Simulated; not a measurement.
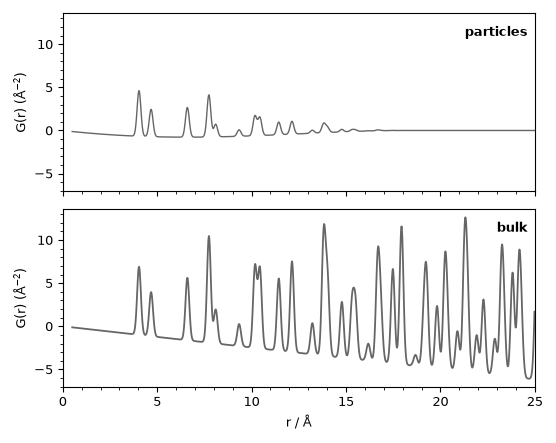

Computed X-ray G(r), with each pair weighted by the product of the atomic numbers (X-ray weights at Q = 0) and a uniform peak width σ = 0.10 Å, for spherical particles of Sr with the bulk structure: the bulk G(r) is multiplied by the envelope of a sphere of diameter D, 1 − 3r/2D + r³/2D³, with no surface relaxation. The number density is 0.0196 atoms per Å³. It is based on coordinates from a relaxation with DFT PBEsol, scalar-relativistic, plane waves, PAW.

Question: How large are the particles?

Answer: About 18 Å (1.8 nm): the signal is half of the bulk amplitude at r ≈ 6.2 Å and vanishes at r = D, fading from view somewhat earlier.

Question: Roughly how many atoms does one particle hold?

Answer: About 60 (number density 0.0196 Å⁻³ times πD³/6).

The PBEsol cell relaxation behind this took 18 s (wall time) on one thread (processor not recorded). The program was a development build.
